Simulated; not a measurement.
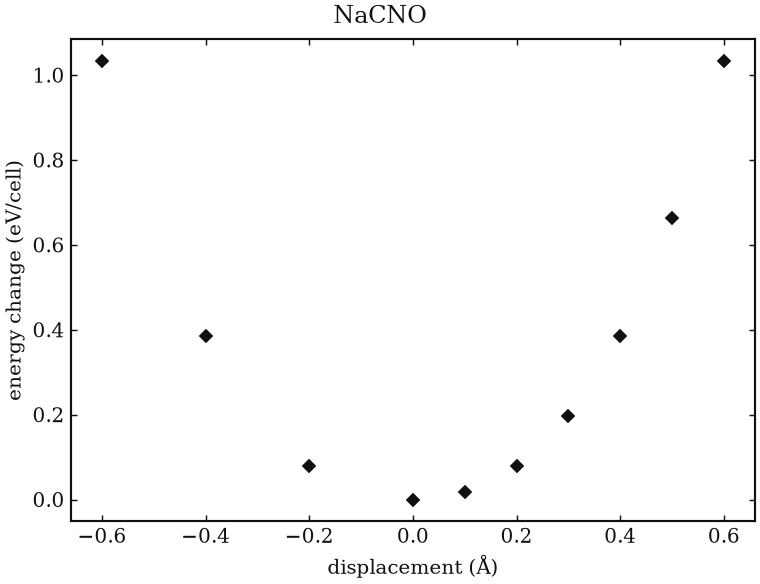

The picture above shows the energy change against displacement for NaCNO, space group Cm (No. 8).

The given structure:
```
CELL_PARAMETERS angstrom
3.10302 -1.78956 -0.36915
3.10302 1.78956 -0.36915
-3.26233 0.00000 5.45407
ATOMIC_POSITIONS crystal
Na 0.99072 0.99072 0.48000
C 0.99786 0.99786 0.99232
N 0.16822 0.16822 0.22701
O 0.82320 0.82320 0.75067
```

Method: one atom of a crystal moved along a line, all else fixed, by plane-wave density functional theory with PAW datasets, free energies less that of the undisturbed cell; scalar-relativistic. Level: PBE with D3(BJ), no spin polarisation.

- wave cutoff: 420 eV
- k mesh: 8×8×6
- occupations: Gaussian
- smearing width: 0.05 eV
- k shift: (0, 0, 0) (mesh steps)
- start: relaxed
- moved atom: 4
- direction: (0, 1, 0) (Cartesian unit vector)

The points at displacement −0.4, 0.2 and 0.6 follow from computed ones by symmetry.

Question: Is the starting structure at a minimum along this coordinate?

Answer: Yes: the energy rises on both sides of the starting structure, which is therefore a minimum along this path.

Question: What does the calculation give for the harmonic force constant k (E = k x²/2 near the start)?

Answer: 3.62 eV/Å².

Time and hardware: 7 of the runs behind this (PBE+D3(BJ) single point; inputs of 4 atoms) took 14 to 24 s of wall time each (median 15 s), on one thread of Arm Neoverse V2. Launch command: `dft run input.yaml --threads 1 --pin off --max-ram 2560MiB --backend cpu --events-out ev --progress --plain --runs-dir out`. The hosts were shared, and the program was a development build.
